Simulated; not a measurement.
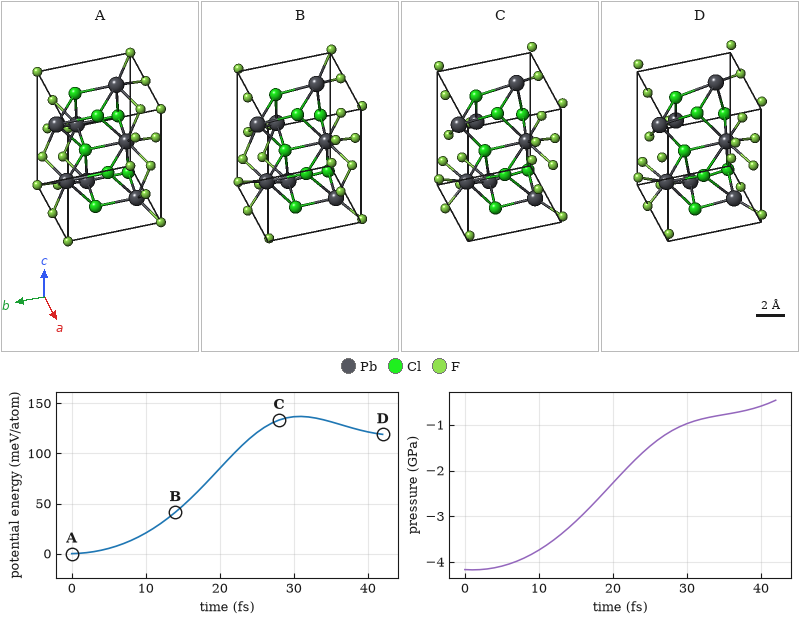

A Born-Oppenheimer molecular dynamics run of an 18-atom cell of PbClF (set up in P4/nmm), 42 fs long. Frames (A at 0 fs, B at 14 fs, C at 28 fs, D at 42 fs) and the history of the run. A ball-and-stick model of the simulation cell, seen from a free direction. Bonds to atoms that aren't drawn are left out.

Computed with DFT PBEsol, scalar-relativistic, plane waves, PAW. Settings: plane-wave cutoff 420 eV; k-point mesh 2 × 2 × 2; Fermi-Dirac smearing 0.224 eV; volume 1.1 times that of the reference cell; constant energy (NVE); velocities drawn for 2600 K; time step 1 fs.

The input:
```yaml
crystal:
  lattice:
    - [-4.2387486101, 4.2387486101, 0.0]
    - [0.0, 0.0, -7.4596690263]
    - [-4.2387486101, -8.4774972202, 0.0]
  atoms:
    - { symbol: Pb, position: [0.0, 0.7945, 0.5] }
    - { symbol: Pb, position: [0.3333333333, 0.7945, 0.1666666667] }
    - { symbol: Pb, position: [0.6666666667, 0.7945, 0.8333333333] }
    - { symbol: Pb, position: [0.5, 0.2055, 0.5] }
    - { symbol: Pb, position: [0.8333333333, 0.2055, 0.1666666667] }
    - { symbol: Pb, position: [0.1666666667, 0.2055, 0.8333333333] }
    - { symbol: Cl, position: [0.0, 0.3515, 0.5] }
    - { symbol: Cl, position: [0.3333333333, 0.3515, 0.1666666667] }
    - { symbol: Cl, position: [0.6666666667, 0.3515, 0.8333333333] }
    - { symbol: Cl, position: [0.5, 0.6485, 0.5] }
    - { symbol: Cl, position: [0.8333333333, 0.6485, 0.1666666667] }
    - { symbol: Cl, position: [0.1666666667, 0.6485, 0.8333333333] }
    - { symbol: F, position: [0.3333333333, 0.0, 0.6666666667] }
    - { symbol: F, position: [0.6666666667, 0.0, 0.3333333333] }
    - { symbol: F, position: [0.0, 0.0, 0.0] }
    - { symbol: F, position: [0.1666666667, 0.0, 0.3333333333] }
    - { symbol: F, position: [0.5, 0.0, 0.0] }
    - { symbol: F, position: [0.8333333333, 0.0, 0.6666666667] }
basis:
  ecutwfc: 420
kpoints:
  mp_grid: { grid: [2, 2, 2], shift: [0.5, 0.5, 0.5] }
hamiltonian:
  xc: pbesol
scf:
  occupations: { method: fermi_dirac, width: 0.2241 }
  lower_state_search: "off"
  convergence: { dr2_threshold: 1.0e-07 }
output:
  forces: true
  stress: true
md:
  timestep: 1.0
  n_steps: 42
  ensemble: nve
  temperature: 2600.0
  initial_velocities: maxwell_boltzmann
  seed: 92349
```

Launched with:
```bash
dft run input.yaml --threads 4 --pin off --max-ram 5120MiB --backend cpu --events-out ev --progress --plain --runs-dir out
```

What do the frames and curves show?

Root-mean-square distances from the starting positions over the second half, with the common drift of all atoms taken out: F 0.48 Å, Cl 0.28 Å, Pb 0.20 Å. The run lasts only 42 fs, too short to tell vibration from diffusion. Over the second half the temperature averages 1581 K (spread ±95 K). The potential energy in the second half lies on average 124 meV per atom above the first frame. The mean pressure there is −1.1 GPa.

The run took of the order of 5 core-minutes on a shared host.
